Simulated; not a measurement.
Read the following structure.

```
CELL_PARAMETERS angstrom
3.71768 0.00000 0.00000
0.00000 11.46449 0.00000
0.00000 0.00000 3.99286
ATOMIC_POSITIONS crystal
Ti 0.50000 0.84358 0.00000
Ti 0.00000 0.65642 0.00000
Al 0.00000 0.00000 0.00000
Al 0.50000 0.67258 0.50000
Al 0.00000 0.82742 0.50000
Al 0.50000 0.00000 0.50000
Ti 0.00000 0.34358 0.00000
Ti 0.50000 0.15642 0.00000
Al 0.50000 0.50000 0.00000
Al 0.00000 0.17258 0.50000
Al 0.50000 0.32742 0.50000
Al 0.00000 0.50000 0.50000
```

Give a crystallographic description of this input.

Answer. Formula: TiAl$_{2}$. The lattice is base-centred orthorhombic and the space group Cmmm (No. 65). The cell has 12 atoms, namely 4 Ti, 8 Al. About every Ti there are ten Al and two Ti (2.58 to 2.80 Å to Al, 2.84 Å to Ti). Al takes three kinds of site: 2a with eight Al and four Ti in a distorted cuboctahedral arrangement (2.73 to 2.81 Å to Al, 2.58 Å to Ti); 4j with six Ti and six Al (2.73 to 2.80 Å to Ti, 2.57 to 2.81 Å to Al); 2c with eight Al and four Ti in a cuboctahedral arrangement (2.71 to 2.73 Å to Al, 2.68 Å to Ti). The bonds build a three-dimensional framework.

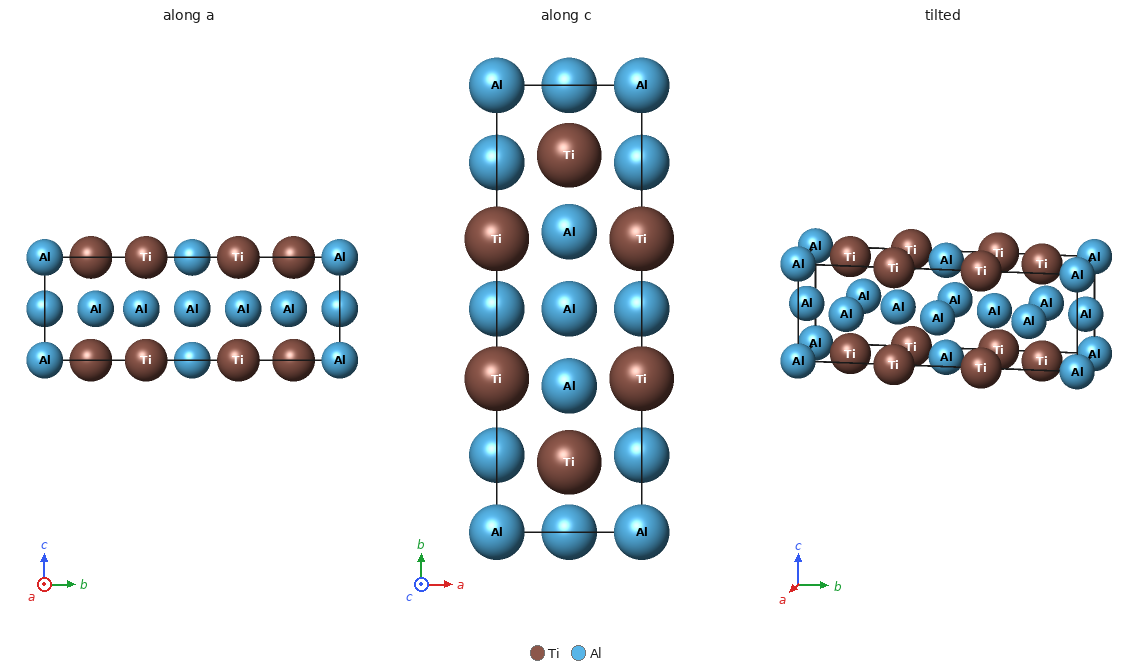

Spheres-only representation of a periodic structure, projected along the a axis, along the c axis and slightly off an axis. The conventional unit cell is drawn as a box. Colours: titanium brown, aluminium blue.

Provenance: a structure as deposited in the Crystallography Open Database. The cell was then strained or its atoms displaced on purpose. The program was used for an electronic-structure calculation on it.

At this level of theory the run's own cell isn't at rest (compressed, at 15 GPa), so its distances can differ from those at equilibrium, the more so the softer the solid.

Cost: the r2SCAN single point behind this (6 atoms in its input) took 50 s (wall time) on 2 threads of virtual AMD Turin (Zen 5), with a peak memory of 1.3 GiB. Launch command: `dft run input.yaml --threads 2 --pin off --max-ram 5120MiB --backend cpu --events-out ev --progress --plain --runs-dir out`. The host was shared with other jobs. The program was a development build.
